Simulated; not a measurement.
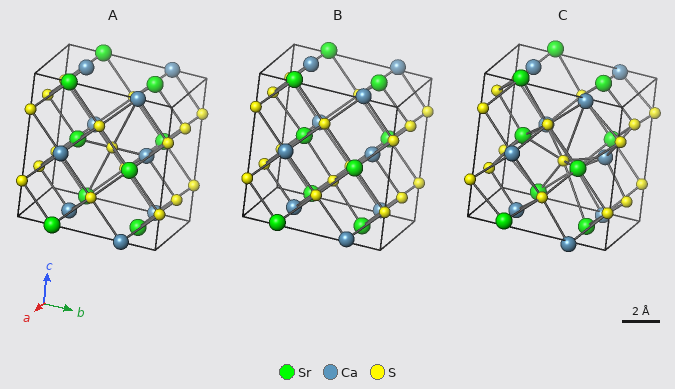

3 geometries from one relaxation of a defect cell of composition Sr$_{4}$Ca$_{4}$S$_{7}$ (started half-way along a vacancy jump, in the symmetry of that start), in shuffled order. Style: ball-and-stick. Shown: the cell of the calculation (origin shifted), slightly off an axis.

All numbers below come from DFT PBE, scalar-relativistic, plane waves, PAW. (plane-wave cutoff 420 eV; k-point mesh 4 × 4 × 4; occupations gaussian; smearing width 0.05 eV; no spin polarisation; atoms relaxed in a fixed cell; force threshold 0.02 eV/Å; at most 60 steps)

### Put them in the order of the run, from the start to the converged end.

A, C, B. They are steps 0, 6, 14, at +6.806 eV per cell of the calculation, +1.840 eV per cell of the calculation relative to the last. Over 13 accepted moves (14 points after the start) the energy falls by 6.806 eV per cell of the calculation. Largest force component: 8.8 eV/Å at the start, 0.0046 eV/Å at the end. 1 step only repeated the SCF at the same geometry. The largest move is that of an S atom, 1.94 Å along −c. Largest moves by element: S 1.94 Å, Sr 0.21 Å, Ca 0.18 Å. The cell doesn't change. Some distances before and after: S–Sr 4.664 → 2.951 Å, Ca–S 4.662 → 2.951 Å, Ca–S 3.612 → 5.138 Å, S–Sr 2.085 → 2.951 Å. New near contacts form: Ca–S (4.66 → 2.95 Å), S–Sr (4.66 → 2.95 Å). Among the angles between lasting bonds that change: Sr–S–Ca 180.0° → 89.4°, Sr–S–Sr 109.5° → 179.9°, S–Sr–S 135.0° → 88.2°.

Limits of the set-up: the periodic images lie only 8.3 Å apart, so the values are limited by the cell's size.

The PBE relaxation behind this (15 atoms in its input) needed 2.7 min of wall time on 4 threads (processor not recorded). Command: `dft run input.yaml --threads 4 --pin off --max-ram 9216MiB --backend cpu --events-out ev --progress --plain --runs-dir out`. The program was a development build.
